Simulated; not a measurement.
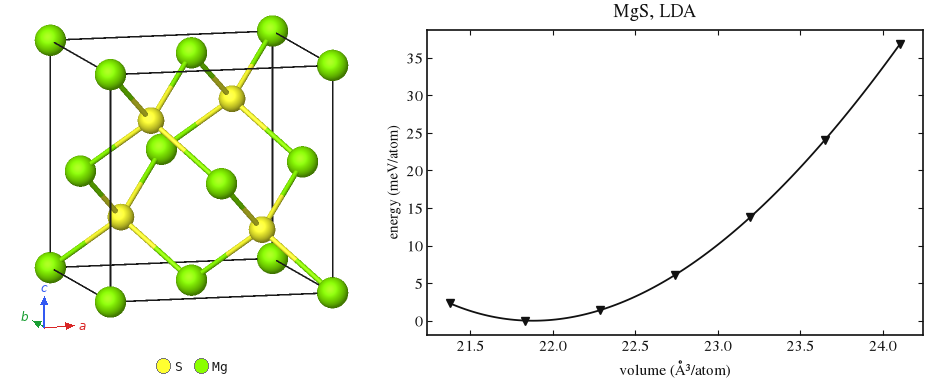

The plot gives the computed energy against volume for MgS, space group F-43m (No. 216). The conventional cell is drawn beside the plot.

Starting cell:
```xyz
2
Lattice="0.0000 2.8331 2.8331 2.8331 0.0000 2.8331 2.8331 2.8331 0.0000" Properties=species:S:1:pos:R:3 pbc="T T T"
S     1.4166    1.4166    1.4166
Mg    0.0000    0.0000    0.0000
```

Calculation: plane-wave DFT, no spin polarisation; energies at scaled volumes of the given cell, shape and fractions fixed, counted from the fit's minimum, third-order Birch-Murnaghan fit. Level: LDA.

```
       setting        value
        k mesh        8×8×8
   occupations  Fermi–Dirac
smearing width      0.05 eV
    potentials   built-in PAW
   wave cutoff       420 eV
density cutoff      1680 eV
```

This calculation gives: equilibrium volume 21.88 Å³/atom and bulk modulus 61.5 GPa.

Now the level changes from LDA to r2SCAN. The second calculation uses wave cutoff 500.0 eV. How do these quantities change?

The equilibrium volume rises from 21.88 to 22.69 Å³/atom (+3.7 %) and the bulk modulus falls from 61.5 to 59.9 GPa (−2.6 %).

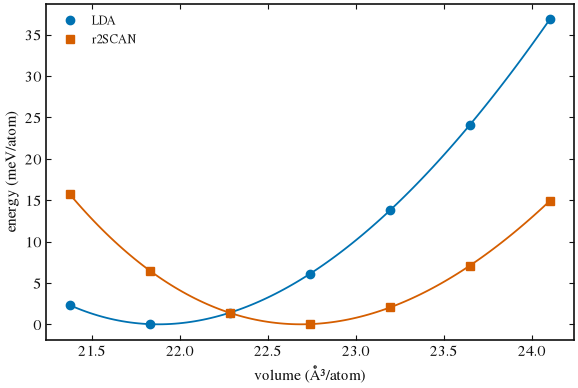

The two results together.

V0 and the bulk modulus come from third-order Birch–Murnaghan fits.

Wall time of the runs with 2 atoms in the input: LDA single point (7 runs), 0.61 to 0.95 s each; r2SCAN single point (7 runs), 1.3 to 1.9 s each; LDA equation of state, 5.3 s; r2SCAN equation of state, 11 s. They ran on 2 threads of Intel Xeon Platinum 8488C (Sapphire Rapids). Each time covers all that its run computed. The hosts were shared with other jobs. The program was a development build.
